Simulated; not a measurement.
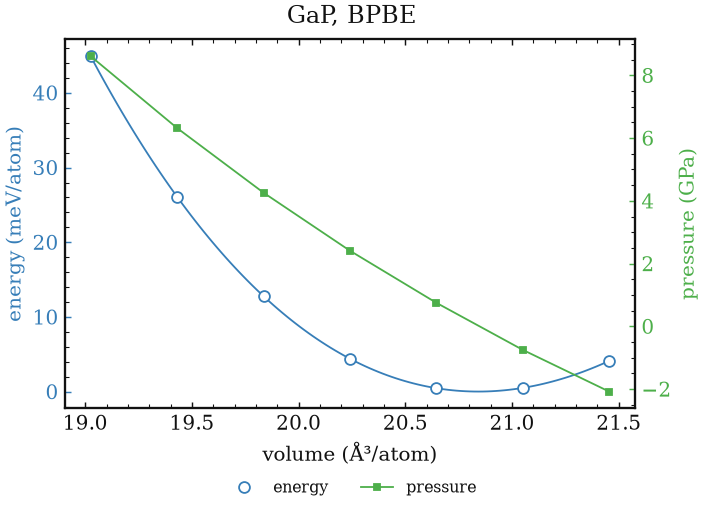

How it was computed, with an electronic-structure code: plane-wave DFT, no spin polarisation; energies at scaled volumes of the given cell, shape and fractions fixed, counted from the fit's minimum, third-order Birch-Murnaghan fit. Level: BPBE.

k mesh 8×8×8; occupations Fermi–Dirac; smearing width 0.05 eV; potentials built-in PAW; wave cutoff 420 eV; density cutoff 1680 eV.

Cell as given: a = 3.854 Å, b = 3.854 Å, c = 3.854 Å, α = 60.00°, β = 60.00°, γ = 60.00°; 2 atoms.

**Figure.** Energy and pressure against volume for GaP, space group F-43m (No. 216).

A third-order Birch–Murnaghan fit gives V0 = 20.84 Å³/atom, B0 = 76.9 GPa and B′ = 4.5. The energy is 44.90 meV/atom at volume 19.03 Å³/atom and 4.10 meV/atom at 21.45 Å³/atom; the lowest computed point is at volume 20.65 Å³/atom (0.46 meV/atom), and no other minimum shows. The pressure falls from 8.61 GPa at volume 19.03 Å³/atom to −2.08 GPa at 21.45 Å³/atom, and changes sign near 20.85 Å³/atom.

Note: the functional was run on potentials made for another functional.

Time and hardware: the BPBE equation of state behind this (2 atoms in its input) needed 7.4 s of wall time on 2 threads of Arm Neoverse V2. The host was shared, and the program was a development build.
